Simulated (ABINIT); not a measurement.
Hubbard response calculation, with input and output: CoO (part 4 of 4)

The same run, continued: CoO (Fm-3m, 2 atoms in the cell); Kohn-Sham DFT of a periodic cell, BLYP, DFT+U, JTH PAW PBE v2.0, spin-polarised (ABINIT 10.8.3); cutoff 598.65 eV, 6×6×6 k-mesh, fermi-dirac of 0.05 eV, collinear spins. The structure derives from an entry of the Crystallography Open Database.

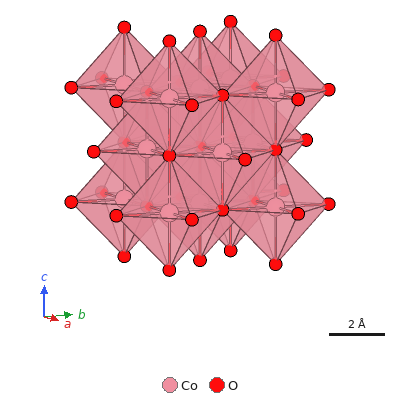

The input geometry (polyhedral view of the cell 4 times as large as that of the calculation, set on its symmetry axes, seen slightly off an axis; polyhedra are completed across the faces of the cell). An atom can appear more than once, as a periodic image.

Log, continued:
```
 cartesian forces (eV/Angstrom) at end:
    1     -0.00011737821016    -0.00000000351462    -0.00000000840197
    2      0.00011737821016     0.00000000351462     0.00000000840197
 frms,max,avg= 6.7768341E-05 1.1737821E-04   7.884E-08 -1.359E-09 -9.439E-09 e/A
 length scales=  1.000000000000  1.000000000000  1.000000000000 bohr
              =  0.529177210544  0.529177210544  0.529177210544 angstroms
 Fermi (or HOMO) energy (hartree) =   0.39211   Average Vxc (hartree)=  -0.41891
 Magnetization (Bohr magneton)=  2.71957430E+00
 Total spin up =  1.28597872E+01   Total spin down =  1.01402128E+01
 Eigenvalues (hartree) for nkpt= 112  k points, SPIN UP:
 kpt#   1, nband= 16, wtk=  0.00463, kpt=  0.0000  0.0000  0.0000 (reduced coord)
  -3.15796   -1.81077   -1.81077   -1.81077   -0.34740    0.27610    0.27610    0.27610
   0.28116    0.28116    0.28641    0.28641    0.28641    0.43584    1.03436    1.06597
      occupation numbers for kpt#   1
   1.00000    1.00000    1.00000    1.00000    1.00000    1.00000    1.00000    1.00000
   1.00000    1.00000    1.00000    1.00000    1.00000    0.00000    0.00000    0.00000
 prteigrs : prtvol=0 or 1, do not print more k-points.

 Eigenvalues (hartree) for nkpt= 112  k points, SPIN DOWN:
 kpt#   1, nband= 16, wtk=  0.00463, kpt=  0.0000  0.0000  0.0000 (reduced coord)
  -3.05196   -1.70806   -1.70806   -1.70806   -0.33225    0.29279    0.29279    0.29279
   0.35189    0.35189    0.35189    0.39601    0.39601    0.45302    1.03247    1.08329
      occupation numbers for kpt#   1
   1.00000    1.00000    1.00000    1.00000    1.00000    1.00000    1.00000    1.00000
   1.00000    1.00000    1.00000    0.10704    0.10688    0.00000    0.00000    0.00000
 prteigrs : prtvol=0 or 1, do not print more k-points.

--- !EnergyTerms
iteration_state     : {dtset: 3, }
comment             : Components of total free energy in Hartree
kinetic             :  1.92976141138484E+01
hartree             :  4.25993436173867E+01
xc                  : -5.94288618962169E+00
Ewald energy        : -1.06281348087594E+02
psp_core            :  3.46883976500355E+00
local_psp           : -1.42547816305653E+02
PAW spherical_terms :  2.68950324448901E+01
internal            : -1.62511220641740E+02
'-kT*entropy'       : -1.24232872629419E-03
total_energy        : -1.62512462970466E+02
total_energy_eV     : -4.42218939967504E+03
...

--- !EnergyTermsDC
iteration_state     : {dtset: 3, }
comment             : '"Double-counting" decomposition of free energy'
band_energy         : -1.38476819634249E+01
Ewald energy        : -1.06281348087594E+02
psp_core            :  3.46883976500355E+00
xc_dc               : -4.08276993315646E+01
PAW spherical_terms : -4.99824315099854E+00
internal            : -1.62486132768579E+02
'-kT*entropy'       : -1.24232872629419E-03
total_energy_dc     : -1.62487375097305E+02
total_energy_dc_eV  : -4.42150672386836E+03
...

--- !EnergyTermsWithPAWCore
iteration_state     : {dtset: 3, }
comment             : 'Components of total free energy, including PAW core contributions'
Total energy        : -1.46904667535673E+03
Total energy DC     : -1.46902158748357E+03
Total energy (eV)   : -3.99747964965063E+04
Total energy DC (eV): -3.99741138206996E+04
...

 Cartesian components of stress tensor (hartree/bohr^3)
  sigma(1 1)= -1.04917441E-04  sigma(3 2)=  3.42955887E-10
  sigma(2 2)= -1.04916820E-04  sigma(3 1)= -3.46523016E-10
  sigma(3 3)= -1.04944292E-04  sigma(2 1)= -2.96510340E-10

-Cartesian components of stress tensor (GPa)         [Pressure=  3.0870E+00 GPa]
- sigma(1 1)= -3.08677769E+00  sigma(3 2)=  1.00901105E-05
- sigma(2 2)= -3.08675940E+00  sigma(3 1)= -1.01950591E-05
- sigma(3 3)= -3.08756766E+00  sigma(2 1)= -8.72363540E-06

== END DATASET(S) ==============================================================
================================================================================

 -outvars: echo values of variables after computation  --------
            acell      1.0000000000E+00  1.0000000000E+00  1.0000000000E+00 Bohr
           etotal1    -1.6253760173E+02
           etotal2    -1.6249991822E+02
           etotal3    -1.6248737510E+02
            fcart1    -2.2671361145E-06 -1.0097286068E-12  1.9801569534E-11
                       2.2671361145E-06  1.0097286068E-12 -1.9801569534E-11
            fcart2    -2.2795500953E-06  6.1950626630E-10  1.0345714890E-10
                       2.2795500953E-06 -6.1950626630E-10 -1.0345714890E-10
            fcart3    -2.2826427610E-06 -6.8348547263E-11 -1.6339236931E-10
                       2.2826427610E-06  6.8348547263E-11  1.6339236931E-10
            rprim      0.0000000000E+00  4.0279543716E+00  4.0279543716E+00
                       4.0279543716E+00  0.0000000000E+00  4.0279543716E+00
                       4.0279543716E+00  4.0279543716E+00  0.0000000000E+00
           strten1    -9.1430057604E-05 -9.1429464682E-05 -9.1457436606E-05
                       2.6707870534E-10 -2.7852792878E-10 -2.3780446854E-10
           strten2    -1.0137476118E-04 -1.0137409680E-04 -1.0140157891E-04
                       3.5296551731E-10 -3.5460655262E-10 -3.0852150813E-10
           strten3    -1.0491744130E-04 -1.0491681964E-04 -1.0494429158E-04
                       3.4295588651E-10 -3.4652301575E-10 -2.9651034048E-10
           xangst      0.0000000000E+00  0.0000000000E+00  0.0000000000E+00
                       2.1315016586E+00  2.1315016586E+00  2.1315016586E+00
             xred      0.0000000000E+00  0.0000000000E+00  0.0000000000E+00
                       5.0000000000E-01  5.0000000000E-01  5.0000000000E-01
 Calculation completed.
```

File lruj.log:
```
.Version 10.8.3 of LRUJ
--------------------------------------------------------|---------------------------------------
 Linear:        -0.1817200    -0.0981326     4.6873223  |    0.0000937    0.0000234    0.0037345
 Quadratic:     -0.1818498    -0.0981652     4.6878640  |    0.0000110    0.0000006    0.0003383
*************************************************************************************************
*************************************************************************************************
```

This output came from the following input.

Input file:
```
# Datasets
ndtset 3

# Pseudopotentials
pp_dirpath "./"
pseudos "Co.GGA_PBE-JTH.xml, O.GGA_PBE-JTH.xml"

# Structure
acell 3*1.0
rprim
     0.0000000000     4.0279543716     4.0279543716
     4.0279543716     0.0000000000     4.0279543716
     4.0279543716     4.0279543716     0.0000000000
ntypat 2
znucl 27 8
natom 2
typat 1 2
xred
            0.0            0.0            0.0
            1/2            1/2            1/2

# Plane-wave basis
ecut 22.0
pawecutdg 44.0
pawxcdev 0

# k points
kptopt 2
ngkpt 6 6 6
nshiftk 1
shiftk 0.0 0.0 0.0

# Exchange and correlation
ixc -106131

# Bands and occupations
nband 16
occopt 3
tsmear 0.05 eV

# Spin
nsppol 2
spinat
     0.0000000000     0.0000000000     2.0000000000
     0.0000000000     0.0000000000     0.0000000000
nsym 1

# DFT+U
usepawu 1
lpawu 2 -1
upawu 0.0 0.0 eV
jpawu 0.0 0.0 eV
dmatpuopt 3

# SCF cycle
nstep 120
diemac 5.0
nnsclo 2
tolvrs 1.0e-9

# Output
prteig 0
prtebands 0
prtden 0
prtwf 0

# Linear response
irdwfk 1
macro_uj 1
pawujat 1
pawujv1 -0.1 eV
pawujv2 0.05 eV
pawujv3 0.1 eV
```

File gs.abi:
```
# Pseudopotentials
pp_dirpath "./"
pseudos "Co.GGA_PBE-JTH.xml, O.GGA_PBE-JTH.xml"

# Structure
acell 3*1.0
rprim
     0.0000000000     4.0279543716     4.0279543716
     4.0279543716     0.0000000000     4.0279543716
     4.0279543716     4.0279543716     0.0000000000
ntypat 2
znucl 27 8
natom 2
typat 1 2
xred
            0.0            0.0            0.0
            1/2            1/2            1/2

# Plane-wave basis
ecut 22.0
pawecutdg 44.0
pawxcdev 0

# k points
kptopt 2
ngkpt 6 6 6
nshiftk 1
shiftk 0.0 0.0 0.0

# Exchange and correlation
ixc -106131

# Bands and occupations
nband 16
occopt 3
tsmear 0.05 eV

# Spin
nsppol 2
spinat
     0.0000000000     0.0000000000     2.0000000000
     0.0000000000     0.0000000000     0.0000000000
nsym 1

# DFT+U
usepawu 1
lpawu 2 -1
upawu 0.0 0.0 eV
jpawu 0.0 0.0 eV
dmatpuopt 3

# SCF cycle
nstep 120
diemac 5.0
nnsclo 2
tolvrs 1.0e-9

# Output
prteig 0
prtebands 0
prtden 0
```

Launched with:
```bash
abinit gs.abi > log 2>&1
ln -s gso_WFK runi_DS1_WFK
ln -s gso_WFK runi_DS2_WFK
ln -s gso_WFK runi_DS3_WFK
abinit run.abi > log 2>&1
lruj runo_DS1_LRUJ.nc runo_DS2_LRUJ.nc runo_DS3_LRUJ.nc > lruj.log 2>&1
```

Summary:

- outcome: converged
- space group (tolerance 0.01 Å): Fm-3m (225)
- electrons treated: 23
- free energy: −4422.1896 eV
- gap on the k-point mesh: none (metallic)
- net moment of the cell: 2.71 μB
- pressure: 2.88 GPa
- largest force (length of the vector): under 0.001 eV/Å
- hardware: 1 thread of Arm Neoverse V2, 112 GiB of memory available, shared host
- wall time: 8.6 min
- peak memory: 0.17 GiB

Settings noted for this run: diemac set to 5.0; nnsclo set to 2. Points of doubt noted for this run: cell small for linear response; cutoff too low for stress; libxc opposed gradients.
